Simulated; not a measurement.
# Geometry relaxation, with input and output: AlRu (part 1 of 2)

AlRu (P1, 4 atoms in the cell), computed with DFT PBEsol, scalar-relativistic, plane waves, PAW, no spin polarisation.

The structure derives from an entry of the Crystallography Open Database. It belongs to a series of runs on one base structure; here: all atoms moved at random, sigma 0.4 A a component, cell strained at random, sigma 0.06; relaxed back.

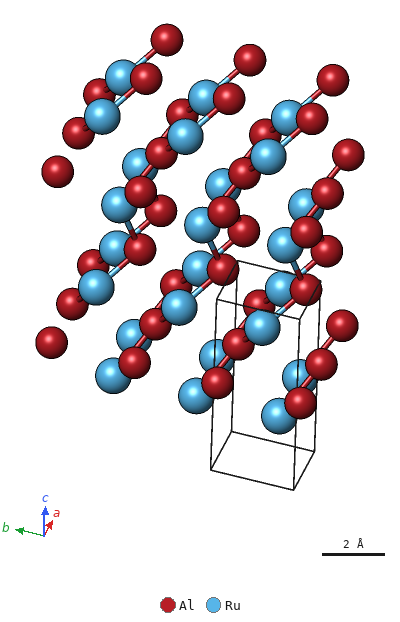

Fig. 1: The structure as given in the input (ball-and-stick view of the cell of the calculation, set on other vectors, repeated 2 × 3 × 2, seen at an oblique angle). An atom can appear more than once, as a periodic image. Near neighbours in the periodic cell (some may lie outside the picture): Al has 2 Ru at 1.89 to 2.19 Å; Ru has 2 Al at 1.89 to 2.19 Å.

**Summary**

| quantity | value |
| --- | --- |
| outcome | converged |
| space group (tolerance 0.01 Å) | P1 (1) → Pm-3m (221) |
| electrons treated | 38 |
| free energy | −12684.6428 eV |
| Fermi energy | 16.294 eV |
| gap on the k-point mesh | none (metallic) |
| pressure | 0.01 GPa |
| final volume | 52.70 Å³ |
| largest force (length of the vector) at the end | under 0.001 eV/Å |
| final cell | a = 2.976 Å, b = 2.975 Å, c = 5.953 Å, α = 90.00°, β = 90.00°, γ = 90.00° |
| hardware | 1 thread of Arm Neoverse V1, 24 GiB of memory available, shared host |
| wall time | 8.5 min |
| peak memory | 0.74 GiB |

**The input**
```yaml
crystal:
  lattice:
    - [2.93859115, 0.2347596313, 0.1079849937]
    - [0.2347596313, 2.8983193297, 0.2074284815]
    - [0.2159699874, 0.4148569629, 5.8734964068]
  atoms:
    - { symbol: Al, position: [-0.1494453371, 0.0869676826, 0.0506366329] }
    - { symbol: Al, position: [0.056792107, 0.0446501136, 0.4728766385] }
    - { symbol: Ru, position: [0.4206738006, 0.4151519369, 0.2483563584] }
    - { symbol: Ru, position: [0.6719794295, 0.4532302668, 0.7281303702] }
basis:
  ecutwfc: 420
kpoints:
  mp_grid: { grid: [12, 12, 6] }
hamiltonian:
  xc: pbesol
scf:
  occupations: { method: gaussian, width: 0.15 }
output:
  forces: true
  stress: true
  eigenvalues: true
  write_density: true
  write_potential: true
  elf: true
  volumetric_format: npy
relax:
  adjacent_minimum: "off"
  f_tol: 0.01
  max_steps: 80
  cell: { stress_tol: 0.1 }
```

Run as:
```bash
dft run input.yaml --threads 1 --pin off --max-ram 2560MiB --backend cpu --events-out ev --progress --plain --runs-dir out
```

**Output**
```
Engine: dft, aarch64-unknown-linux-gnu
Pseudopotentials: kind: paw
Pseudopotential: Al, paw, valence charge 3, recommended cutoff 420 eV (normal), Al.paw
Pseudopotential: Ru, paw, valence charge 16, recommended cutoff 420 eV (normal), Ru.paw
Functional definition: PBEsol
  exchange = pbesol_x
  correlation = pbesol_c
Crystal: 4 atoms, lattice volume = 49.401 Å³
Basis set: ecut = 420 eV, 963 PW (Γ), exchange–correlation on 40×40×80 points (8 copies of the dense FFT grid, shifted against one another)
Bands: 23, of which v1, the nominal top of the filled ones, is band 19 counted from 1 (18 counted from 0)
Symmetry: 1 space group operations
Space group: P1 (ITA 1), of the structure as read, at distance tolerance 3.7e-5 Å
k-points: 436 of 864 (time reversal used)
Non-local potential: Al, projectors of the file, l = 0: 2, l = 1: 2, l = 2: 1
Non-local potential: Ru, projectors of the file, l = 0: 3, l = 1: 2, l = 2: 2, l = 3: 1
PAW form: soft (Blöchl's): semilocal exchange-correlation on the pseudo side does not see the compensation charge
PAW frozen core: Al, regenerated for the run's functional, and the local potential with it (the file was generated under x = pbe(κ = 0.804, μ = 0.2195149727645171), c = pbe(β = 0.06672455060314922))
PAW frozen core: Ru, regenerated for the run's functional, and the local potential with it (the file was generated under x = pbe(κ = 0.804, μ = 0.2195149727645171), c = pbe(β = 0.06672455060314922))
PAW one-centre angular grid: Al, 110 points (default); XC on 64 Gauss nodes
PAW one-centre angular grid: Ru, 590 points (default); XC on 64 Gauss nodes
Initial density: superposition of atomic densities (neutral atoms: chi_scale 0, normalization atom), corrected by the library's trained network
Initial wavefunctions: pseudopotential atomic-orbital guess
Functional: x = pbesol(κ = 0.804, μ = 0.12345679012345678), c = pbesol(β = 0.046)
SCF iter   1: F=—  HF=-12677.466687 eV  |F-HF|=—  |Δ(HF+E_count)|=         —  Δρ=1.19e-2  dr2=4.46e-2  ethr=1.77e-3  ⟨swp⟩=5.4  Hψ=45903  notcnv=0
preconditioner: auto → Kerker (q_TF=auto, 2.612 Å⁻¹)  [metal: Δε(μ)=0.015 eV  Ē_g=6.536 eV  σ=0.150 eV  W_gap=0.06  n_scr=16 (ndim 8)  ℏωp=24.8 eV  f_vac=0.000  D(μ)=2.46/eV (n_scr^D=24)]
SCF iter   2: F=—  HF=-12677.457179 eV  |F-HF|=—  |Δ(HF+E_count)|=   9.51e-3  Δρ=5.15e-3  dr2=8.40e-3  ethr=1.17e-4  ⟨swp⟩=1.0  Hψ=13518  notcnv=0
SCF iter   3: F=—  HF=-12677.455220 eV  |F-HF|=—  |Δ(HF+E_count)|=   1.96e-3  Δρ=9.44e-4  dr2=3.17e-4  ethr=2.21e-5  ⟨swp⟩=2.1  Hψ=17669  notcnv=0
SCF iter   4: F=—  HF=-12677.455178 eV  |F-HF|=—  |Δ(HF+E_count)|=   4.19e-5  Δρ=1.52e-4  dr2=2.54e-5  ethr=8.34e-7  ⟨swp⟩=2.8  Hψ=18172  notcnv=0
SCF iter   5: F=—  HF=-12677.455100 eV  |F-HF|=—  |Δ(HF+E_count)|=   7.78e-5  Δρ=4.93e-5  dr2=3.27e-6  ethr=6.68e-8  ⟨swp⟩=1.1  Hψ=10374  notcnv=0
SCF iter   6: F=—  HF=-12677.455099 eV  |F-HF|=—  |Δ(HF+E_count)|=   5.56e-7  Δρ=1.32e-5  dr2=1.63e-7  ethr=8.61e-9  ⟨swp⟩=1.3  Hψ=11010  notcnv=0
SCF iter   7: F=-12677.455099 eV  HF=-12677.455099 eV  |F-HF|=6.73e-9  |Δ(HF+E_count)|=   2.51e-8  Δρ=3.51e-6  dr2=9.54e-9  ethr=2.63e-10  ⟨swp⟩=8.4  Hψ=64063  notcnv=0
SCF 1 converged in 7 iterations: F = -12677.455099 eV  dr2 = 9.54e-9
  greatest PAW one-centre occupation: 1.001 electrons in one spin orbital (limit 2), on the Ru atom at site 2 (counted from 0), in its partial waves of l = 1
relax step   1: F+E_penalty+E_count = -12677.45509924 eV  Δ(F+E_penalty+E_count) = +0.000e0 eV  max|allowed force component| = 1.085e1 eV/Å  Δτ_max = 0.0000 Å  P = +67.005 GPa  Ω = 49.401 Å³  (7 SCF iters, dr2 threshold 1.00e-7 eV, accepted)
Crystal: 4 atoms, lattice volume = 53.707 Å³
Basis set: ecut = 420 eV, 1035 PW (Γ), exchange–correlation on 40×40×80 points (8 copies of the dense FFT grid, shifted against one another)
Initial density: handed on by an earlier stage of this run
Initial wavefunctions: those handed on with the density
SCF iter   1: F=—  HF=-12682.556303 eV  |F-HF|=—  |Δ(HF+E_count)|=         —  Δρ=5.82e-2  dr2=4.59e0  ethr=3.10e-3  ⟨swp⟩=6.1  Hψ=47871  notcnv=0
preconditioner: auto → Kerker (q_TF=auto, 2.575 Å⁻¹)  [metal: Δε(μ)=0.003 eV  Ē_g=5.933 eV  σ=0.150 eV  W_gap=0.01  n_scr=16 (ndim 8)  ℏωp=23.8 eV  f_vac=0.000  D(μ)=3.10/eV (n_scr^D=34)]
SCF iter   2: F=—  HF=-12682.297844 eV  |F-HF|=—  |Δ(HF+E_count)|=   2.58e-1  Δρ=2.66e-2  dr2=1.13e0  ethr=3.10e-3  ⟨swp⟩=1.9  Hψ=14156  notcnv=0  defer=5
SCF iter   3: F=—  HF=-12682.203457 eV  |F-HF|=—  |Δ(HF+E_count)|=   9.44e-2  Δρ=5.46e-3  dr2=3.65e-2  ethr=2.98e-3  ⟨swp⟩=1.7  Hψ=10562  notcnv=0  defer=9
SCF iter   4: F=—  HF=-12682.198333 eV  |F-HF|=—  |Δ(HF+E_count)|=   5.12e-3  Δρ=1.32e-3  dr2=2.54e-3  ethr=9.60e-5  ⟨swp⟩=1.3  Hψ=12585  notcnv=0  defer=28
SCF iter   5: F=—  HF=-12682.198026 eV  |F-HF|=—  |Δ(HF+E_count)|=   3.07e-4  Δρ=4.48e-4  dr2=2.00e-4  ethr=6.67e-6  ⟨swp⟩=1.2  Hψ=10662  notcnv=0  defer=27
SCF iter   6: F=—  HF=-12682.197967 eV  |F-HF|=—  |Δ(HF+E_count)|=   5.92e-5  Δρ=9.53e-5  dr2=9.07e-6  ethr=5.27e-7  ⟨swp⟩=2.2  Hψ=16771  notcnv=0  defer=35
SCF iter   7: F=-12682.197965 eV  HF=-12682.197965 eV  |F-HF|=1.32e-7  |Δ(HF+E_count)|=   2.25e-6  Δρ=2.37e-5  dr2=2.76e-7  ethr=1.05e-9  ⟨swp⟩=8.5  Hψ=77925  notcnv=0
SCF 2 converged in 7 iterations: F = -12682.197965 eV  dr2 = 2.76e-7
  greatest PAW one-centre occupation: 0.999 electrons in one spin orbital (limit 2), on the Ru atom at site 2 (counted from 0), in its partial waves of l = 0
relax step   2: F+E_penalty+E_count = -12682.19796485 eV  Δ(F+E_penalty+E_count) = -4.743e0 eV  max|allowed force component| = 3.105e0 eV/Å  Δτ_max = 0.1778 Å  P = +16.659 GPa  Ω = 53.707 Å³  energy of the carried Pulay correction = -1.807e-3 eV  (7 SCF iters, dr2 threshold 4.00e-7 eV, accepted)
Crystal: 4 atoms, lattice volume = 53.238 Å³
Basis set: ecut = 420 eV, 1021 PW (Γ), exchange–correlation on 40×40×80 points (8 copies of the dense FFT grid, shifted against one another)
iter 1 solved again at ethr=2.73e-3 eV; its pass at ethr=3.10e-3 eV (dr2=1.04e0 eV) is discarded
SCF iter   1: F=—  HF=-12683.820097 eV  |F-HF|=—  |Δ(HF+E_count)|=         —  Δρ=3.61e-2  dr2=1.04e0  ethr=2.73e-3  ⟨swp⟩=1.0  Hψ=60785  notcnv=0
preconditioner: auto → Kerker (q_TF=auto, 2.579 Å⁻¹)  [metal: Δε(μ)=0.002 eV  Ē_g=5.973 eV  σ=0.150 eV  W_gap=0.01  n_scr=16 (ndim 8)  ℏωp=23.9 eV  f_vac=0.000  D(μ)=3.37/eV (n_scr^D=38)]
SCF iter   2: F=—  HF=-12683.747553 eV  |F-HF|=—  |Δ(HF+E_count)|=   7.25e-2  Δρ=1.84e-2  dr2=3.20e-1  ethr=2.73e-3  ⟨swp⟩=1.0  Hψ=10028  notcnv=0
SCF iter   3: F=—  HF=-12683.714542 eV  |F-HF|=—  |Δ(HF+E_count)|=   3.30e-2  Δρ=2.67e-3  dr2=1.04e-2  ethr=8.43e-4  ⟨swp⟩=1.0  Hψ=10028  notcnv=0
SCF iter   4: F=—  HF=-12683.713087 eV  |F-HF|=—  |Δ(HF+E_count)|=   1.46e-3  Δρ=6.04e-4  dr2=3.78e-4  ethr=2.73e-5  ⟨swp⟩=2.0  Hψ=13383  notcnv=0
SCF iter   5: F=—  HF=-12683.712963 eV  |F-HF|=—  |Δ(HF+E_count)|=   1.23e-4  Δρ=1.57e-4  dr2=1.75e-5  ethr=9.95e-7  ⟨swp⟩=2.1  Hψ=14200  notcnv=0
SCF iter   6: F=—  HF=-12683.712959 eV  |F-HF|=—  |Δ(HF+E_count)|=   4.14e-6  Δρ=4.32e-5  dr2=9.67e-7  ethr=4.60e-8  ⟨swp⟩=2.2  Hψ=17279  notcnv=0
SCF iter   7: F=-12683.712959 eV  HF=-12683.712959 eV  |F-HF|=3.14e-8  |Δ(HF+E_count)|=   1.89e-7  Δρ=1.09e-5  dr2=5.71e-8  ethr=1.05e-9  ⟨swp⟩=9.3  Hψ=72396  notcnv=0
SCF 3 converged in 7 iterations: F = -12683.712959 eV  dr2 = 5.71e-8
relax step   3: F+E_penalty+E_count = -12683.71295879 eV  Δ(F+E_penalty+E_count) = -1.515e0 eV  max|allowed force component| = 1.584e0 eV/Å  Δτ_max = 0.1947 Å  P = +5.733 GPa  Ω = 53.238 Å³  energy of the carried Pulay correction = -1.618e-3 eV  (7 SCF iters, dr2 threshold 4.00e-7 eV, accepted)
Crystal: 4 atoms, lattice volume = 52.051 Å³
Basis set: ecut = 420 eV, 985 PW (Γ), exchange–correlation on 40×40×80 points (8 copies of the dense FFT grid, shifted against one another)
iter 1 solved again at ethr=2.09e-3 eV; its pass at ethr=3.10e-3 eV (dr2=7.94e-1 eV) is discarded
SCF iter   1: F=—  HF=-12684.618413 eV  |F-HF|=—  |Δ(HF+E_count)|=         —  Δρ=3.33e-2  dr2=7.94e-1  ethr=2.09e-3  ⟨swp⟩=1.0  Hψ=60787  notcnv=0
preconditioner: auto → Kerker (q_TF=auto, 2.589 Å⁻¹)  [metal: Δε(μ)=0.001 eV  Ē_g=6.151 eV  σ=0.150 eV  W_gap=0.01  n_scr=16 (ndim 8)  ℏωp=24.1 eV  f_vac=0.000  D(μ)=2.77/eV (n_scr^D=28)]
SCF iter   2: F=—  HF=-12684.563949 eV  |F-HF|=—  |Δ(HF+E_count)|=   5.45e-2  Δρ=1.76e-2  dr2=2.52e-1  ethr=2.09e-3  ⟨swp⟩=1.0  Hψ=10028  notcnv=0
SCF iter   3: F=—  HF=-12684.537754 eV  |F-HF|=—  |Δ(HF+E_count)|=   2.62e-2  Δρ=2.25e-3  dr2=6.95e-3  ethr=6.63e-4  ⟨swp⟩=1.0  Hψ=10028  notcnv=0
SCF iter   4: F=—  HF=-12684.536738 eV  |F-HF|=—  |Δ(HF+E_count)|=   1.02e-3  Δρ=5.72e-4  dr2=2.98e-4  ethr=1.83e-5  ⟨swp⟩=2.2  Hψ=13819  notcnv=0
SCF iter   5: F=—  HF=-12684.536626 eV  |F-HF|=—  |Δ(HF+E_count)|=   1.11e-4  Δρ=1.44e-4  dr2=1.90e-5  ethr=7.83e-7  ⟨swp⟩=2.1  Hψ=16773  notcnv=0
SCF iter   6: F=—  HF=-12684.536623 eV  |F-HF|=—  |Δ(HF+E_count)|=   3.80e-6  Δρ=3.90e-5  dr2=9.95e-7  ethr=4.99e-8  ⟨swp⟩=2.3  Hψ=15681  notcnv=0
SCF iter   7: F=-12684.536622 eV  HF=-12684.536622 eV  |F-HF|=2.50e-8  |Δ(HF+E_count)|=   1.36e-7  Δρ=9.79e-6  dr2=4.65e-8  ethr=1.05e-9  ⟨swp⟩=9.4  Hψ=70809  notcnv=0
SCF 4 converged in 7 iterations: F = -12684.536622 eV  dr2 = 4.65e-8
relax step   4: F+E_penalty+E_count = -12684.53662241 eV  Δ(F+E_penalty+E_count) = -8.237e-1 eV  max|allowed force component| = 5.905e-1 eV/Å  Δτ_max = 0.1745 Å  P = +3.375 GPa  Ω = 52.051 Å³  energy of the carried Pulay correction = -1.130e-3 eV  (7 SCF iters, dr2 threshold 4.00e-7 eV, accepted)
Crystal: 4 atoms, lattice volume = 52.852 Å³
Basis set: ecut = 420 eV, 983 PW (Γ), exchange–correlation on 40×40×80 points (8 copies of the dense FFT grid, shifted against one another)
iter 1 solved again at ethr=5.53e-4 eV; its pass at ethr=3.10e-3 eV (dr2=2.10e-1 eV) is discarded
SCF iter   1: F=—  HF=-12684.648665 eV  |F-HF|=—  |Δ(HF+E_count)|=         —  Δρ=1.41e-2  dr2=2.10e-1  ethr=5.53e-4  ⟨swp⟩=1.0  Hψ=55923  notcnv=0
preconditioner: auto → Kerker (q_TF=auto, 2.582 Å⁻¹)  [metal: Δε(μ)=0.001 eV  Ē_g=6.056 eV  σ=0.150 eV  W_gap=0.01  n_scr=16 (ndim 8)  ℏωp=24.0 eV  f_vac=0.000  D(μ)=2.80/eV (n_scr^D=28)]
SCF iter   2: F=—  HF=-12684.637210 eV  |F-HF|=—  |Δ(HF+E_count)|=   1.15e-2  Δρ=7.35e-3  dr2=6.59e-2  ethr=5.53e-4  ⟨swp⟩=1.0  Hψ=10028  notcnv=0
SCF iter   3: F=—  HF=-12684.631197 eV  |F-HF|=—  |Δ(HF+E_count)|=   6.01e-3  Δρ=1.02e-3  dr2=1.71e-3  ethr=1.74e-4  ⟨swp⟩=1.0  Hψ=10028  notcnv=0
SCF iter   4: F=—  HF=-12684.630941 eV  |F-HF|=—  |Δ(HF+E_count)|=   2.56e-4  Δρ=2.54e-4  dr2=4.37e-5  ethr=4.51e-6  ⟨swp⟩=2.3  Hψ=15513  notcnv=0
SCF iter   5: F=—  HF=-12684.630776 eV  |F-HF|=—  |Δ(HF+E_count)|=   1.65e-4  Δρ=7.31e-5  dr2=5.12e-6  ethr=1.15e-7  ⟨swp⟩=2.1  Hψ=15977  notcnv=0
SCF iter   6: F=-12684.630775 eV  HF=-12684.630775 eV  |F-HF|=1.91e-7  |Δ(HF+E_count)|=   8.54e-7  Δρ=1.77e-5  dr2=2.61e-7  ethr=1.05e-9  ⟨swp⟩=7.7  Hψ=73103  notcnv=0
SCF 5 converged in 6 iterations: F = -12684.630775 eV  dr2 = 2.61e-7
relax step   5: F+E_penalty+E_count = -12684.63077499 eV  Δ(F+E_penalty+E_count) = -9.415e-2 eV  max|allowed force component| = 3.769e-2 eV/Å  Δτ_max = 0.0615 Å  P = -1.003 GPa  Ω = 52.852 Å³  energy of the carried Pulay correction = -1.460e-3 eV  (6 SCF iters, dr2 threshold 4.00e-7 eV, accepted)
Crystal: 4 atoms, lattice volume = 52.621 Å³
iter 1 solved again at ethr=8.04e-7 eV; its pass at ethr=3.10e-3 eV (dr2=3.06e-4 eV) is discarded
SCF iter   1: F=—  HF=-12684.632051 eV  |F-HF|=—  |Δ(HF+E_count)|=         —  Δρ=9.08e-4  dr2=3.09e-4  ethr=8.04e-7  ⟨swp⟩=2.0  Hψ=49562  notcnv=0
preconditioner: auto → Kerker (q_TF=auto, 2.584 Å⁻¹)  [metal: Δε(μ)=0.008 eV  Ē_g=6.075 eV  σ=0.150 eV  W_gap=0.03  n_scr=16 (ndim 8)  ℏωp=24.0 eV  f_vac=0.000  D(μ)=2.78/eV (n_scr^D=28)]
SCF iter   2: F=—  HF=-12684.631845 eV  |F-HF|=—  |Δ(HF+E_count)|=   2.06e-4  Δρ=4.70e-4  dr2=7.03e-5  ethr=8.04e-7  ⟨swp⟩=1.5  Hψ=11895  notcnv=0
SCF iter   3: F=—  HF=-12684.631829 eV  |F-HF|=—  |Δ(HF+E_count)|=   1.60e-5  Δρ=7.80e-5  dr2=2.31e-6  ethr=1.85e-7  ⟨swp⟩=2.2  Hψ=13481  notcnv=0
iter 4 did not close the SCF: its close was put off for the readings that it lacked (scf_convergence_deferred on its scf_iter line)
SCF iter   4: F=-12684.631829 eV  HF=-12684.631829 eV  |F-HF|=3.46e-8  |Δ(HF+E_count)|=   5.12e-7  Δρ=1.22e-5  dr2=7.18e-8  ethr=6.07e-9  ⟨swp⟩=2.2  Hψ=14601  notcnv=0
iter 5 did not close the SCF: its close was put off for the readings that it lacked (scf_convergence_deferred on its scf_iter line)
SCF iter   5: F=-12684.631829 eV  HF=-12684.631829 eV  |F-HF|=2.43e-9  |Δ(HF+E_count)|=   1.67e-8  Δρ=2.57e-6  dr2=3.61e-9  ethr=1.89e-10  ⟨swp⟩=2.2  Hψ=17157  notcnv=0
SCF iter   6: F=-12684.631829 eV  HF=-12684.631829 eV  |F-HF|=1.09e-10  |Δ(HF+E_count)|=  8.08e-10  Δρ=5.51e-7  dr2=1.65e-10  ethr=9.51e-12  ⟨swp⟩=4.6  Hψ=52739  notcnv=0
SCF 6 converged in 6 iterations: F = -12684.631829 eV  dr2 = 1.65e-10
relax step   6: F+E_penalty+E_count = -12684.63182880 eV  Δ(F+E_penalty+E_count) = -1.054e-3 eV  max|allowed force component| = 1.142e-3 eV/Å  Δτ_max = 0.0047 Å  P = -0.017 GPa  Ω = 52.621 Å³  energy of the carried Pulay correction = -1.365e-3 eV  (6 SCF iters, dr2 threshold 4.00e-7 eV, accepted)
Initial wavefunctions: pseudopotential atomic-orbital guess (no wavefunctions were taken with the density)
iter 1 solved again at ethr=1.24e-7 eV; its pass at ethr=3.10e-3 eV (dr2=4.72e-5 eV) is discarded
SCF iter   1: F=—  HF=-12684.642498 eV  |F-HF|=—  |Δ(HF+E_count)|=         —  Δρ=8.65e-4  dr2=2.92e-5  ethr=1.24e-7  ⟨swp⟩=3.0  Hψ=66621  notcnv=0
preconditioner: auto → Kerker (q_TF=auto, 2.584 Å⁻¹)  [metal: Δε(μ)=0.007 eV  Ē_g=6.074 eV  σ=0.150 eV  W_gap=0.03  n_scr=16 (ndim 8)  ℏωp=24.0 eV  f_vac=0.000  D(μ)=2.78/eV (n_scr^D=28)]
SCF iter   2: F=—  HF=-12684.642395 eV  |F-HF|=—  |Δ(HF+E_count)|=   1.03e-4  Δρ=4.42e-4  dr2=7.10e-6  ethr=7.68e-8  ⟨swp⟩=1.9  Hψ=14980  notcnv=0
SCF iter   3: F=—  HF=-12684.642410 eV  |F-HF|=—  |Δ(HF+E_count)|=   1.53e-5  Δρ=3.43e-5  dr2=1.37e-7  ethr=1.87e-8  ⟨swp⟩=2.3  Hψ=18487  notcnv=0
SCF iter   4: F=—  HF=-12684.642410 eV  |F-HF|=—  |Δ(HF+E_count)|=   6.45e-8  Δρ=3.38e-6  dr2=3.58e-9  ethr=3.61e-10  ⟨swp⟩=2.3  Hψ=15623  notcnv=0
SCF iter   5: F=—  HF=-12684.642410 eV  |F-HF|=—  |Δ(HF+E_count)|=   1.08e-9  Δρ=6.19e-7  dr2=2.48e-10  ethr=9.43e-12  ⟨swp⟩=2.4  Hψ=15796  notcnv=0
SCF iter   6: F=-12684.642410 eV  HF=-12684.642410 eV  |F-HF|=3.64e-12  |Δ(HF+E_count)|=  1.24e-10  Δρ=1.27e-7  dr2=5.82e-12  ethr=1.00e-12  ⟨swp⟩=5.8  Hψ=44725  notcnv=0
SCF 7 converged in 6 iterations: F = -12684.642410 eV  dr2 = 5.82e-12
relax step   7: F+E_penalty+E_count = -12684.64241010 eV  Δ(F+E_penalty+E_count) = -1.058e-2 eV  max|allowed force component| = 1.142e-3 eV/Å  Δτ_max = 0.0000 Å  P = +0.362 GPa  Ω = 52.621 Å³  stress off target by 8.56e-1 GPa  SCF on the basis re-selected at this cell (its energy is not comparable with the rows above)  (6 SCF iters)
basis re-selected at this cell: Δ(F+E_penalty+E_count) = -1.058e-2 eV, ΔP = +0.378 GPa vs the last step (what re-selecting the basis moved, of the pressure what is left beyond the Pulay correction that the steps carried, after the strain that the cell walked since its last selection, with what the two solves' SCF thresholds leave and, on support functions, any second-order correction that the steps lacked; it is no measure of the basis error at this ecutwfc). This SCF's stress stands 8.56e-1 GPa from its target on what of the cell is left free (relax.cell.stress_tol is 1.00e-1 GPa) and its largest allowed force component is 1.14e-3 eV/Å (relax.f_tol is 1.00e-2 eV/Å): not within both, so this SCF does not close the relaxation
Crystal: 4 atoms, lattice volume = 52.704 Å³
iter 1 solved again at ethr=1.03e-7 eV; its pass at ethr=3.10e-3 eV (dr2=3.92e-5 eV) is discarded
```
